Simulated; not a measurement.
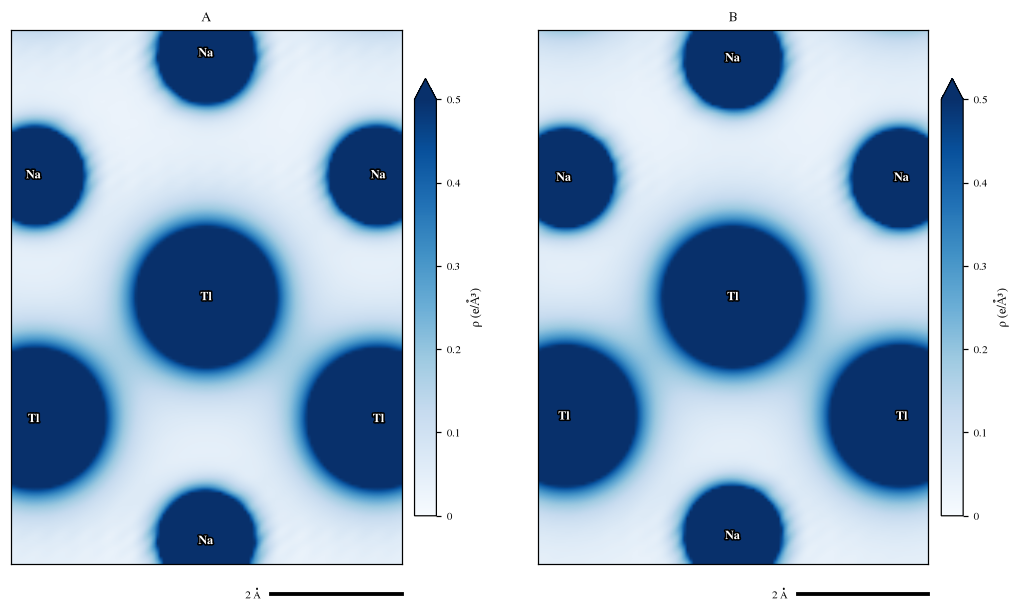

NaTl. The valence charge density (pseudo) of two cells that differ in size, on the (011̄) plane of each (indices in the axes of the calculation cell), at one length scale and on one colour scale: A has 26.0 Å³ an atom and B 24.4.

Theory: Kohn-Sham DFT of a periodic cell, PBEsol, built-in PAW.

**What changes from the larger cell to the smaller?**

From the larger cell to the smaller, the shortest Na–Na contact goes from 3.23 to 3.17 Å, and the density at its midpoint from 0.03 to 0.03 e/Å³; Tl–Tl goes from 3.23 to 3.17 Å, and the density at its midpoint from 0.18 to 0.2 e/Å³; Na–Tl goes from 3.23 to 3.17 Å, and the density at its midpoint from 0.1 to 0.11 e/Å³; the pressure goes from 0.2 to 1.9 GPa.

Cost: of two timed runs behind this (PBEsol single point), the shorter needed 0.87 s of wall time and the longer 0.91 s, on 2 threads of Intel Xeon 6975P-C (Granite Rapids). Shared hosts; development build.
